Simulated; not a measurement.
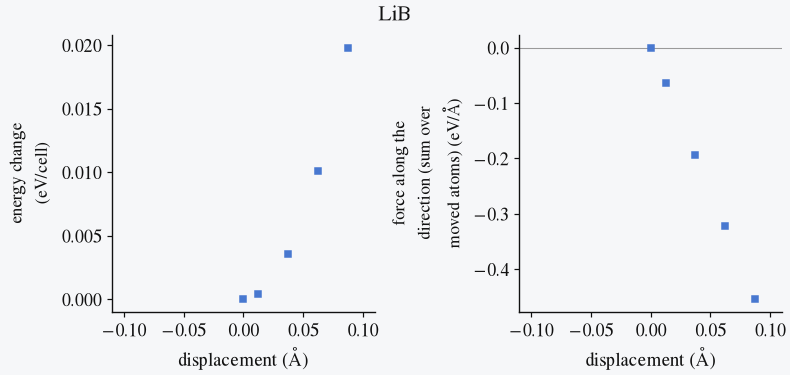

The picture above shows the energy change and force along the direction (sum over moved atoms) against displacement for LiB, space group P6_3/mmc (No. 194).

Structure:
```
CELL_PARAMETERS angstrom
3.98628 0.00000 0.00000
-1.99314 3.45222 0.00000
0.00000 0.00000 3.10697
ATOMIC_POSITIONS crystal
Li 0.33333 0.66667 0.25000
Li 0.66667 0.33333 0.75000
B 0.00000 0.00000 0.25000
B 0.00000 0.00000 0.75000
```

Method: all atoms of one element of a crystal moved along a line, all else fixed, by plane-wave density functional theory with PAW datasets, free energies less that of the undisturbed cell; scalar-relativistic. Level: PBEsol, no spin polarisation.

wave cutoff 420 eV; k mesh 12×12×16; occupations Gaussian; smearing width 0.15 eV; k shift (0, 0, 0) (mesh steps); start relaxed; moved element B; direction (0.7071, 0.7071, 0) (Cartesian unit vector).

The points at displacement −0.075, −0.025, 0.05 and 0.1 follow from computed ones by symmetry.

The points at displacement −0.1000 Å, −0.0750 Å, −0.0500 Å, −0.0250 Å, 0.0250 Å, 0.0500 Å, 0.0750 Å and 0.1000 Å are left out of the plot. What values does the calculation give there?

```json
{"displacement (Å)": "-0.1000", "energy change (eV/cell)": "0.0259", "force along the direction (sum over moved atoms) (eV/Å)": "0.52"}
{"displacement (Å)": "-0.0750", "energy change (eV/cell)": "0.0145", "force along the direction (sum over moved atoms) (eV/Å)": "0.39"}
{"displacement (Å)": "-0.0500", "energy change (eV/cell)": "0.0064", "force along the direction (sum over moved atoms) (eV/Å)": "0.26"}
{"displacement (Å)": "-0.0250", "energy change (eV/cell)": "0.0016", "force along the direction (sum over moved atoms) (eV/Å)": "0.13"}
{"displacement (Å)": "0.0250", "energy change (eV/cell)": "0.0016", "force along the direction (sum over moved atoms) (eV/Å)": "-0.13"}
{"displacement (Å)": "0.0500", "energy change (eV/cell)": "0.0064", "force along the direction (sum over moved atoms) (eV/Å)": "-0.26"}
{"displacement (Å)": "0.0750", "energy change (eV/cell)": "0.0145", "force along the direction (sum over moved atoms) (eV/Å)": "-0.39"}
{"displacement (Å)": "0.1000", "energy change (eV/cell)": "0.0259", "force along the direction (sum over moved atoms) (eV/Å)": "-0.52"}
```

Time and hardware: 9 of the runs behind this (PBEsol single point; inputs of 4 atoms) needed 4.7 to 39 s of wall time each (median 27 s), on one thread of Arm Neoverse V1. Launch command: `dft run input.yaml --threads 1 --pin off --max-ram 2560MiB --backend cpu --events-out ev --progress --plain --runs-dir out`. The hosts were shared, and the program was a development build.
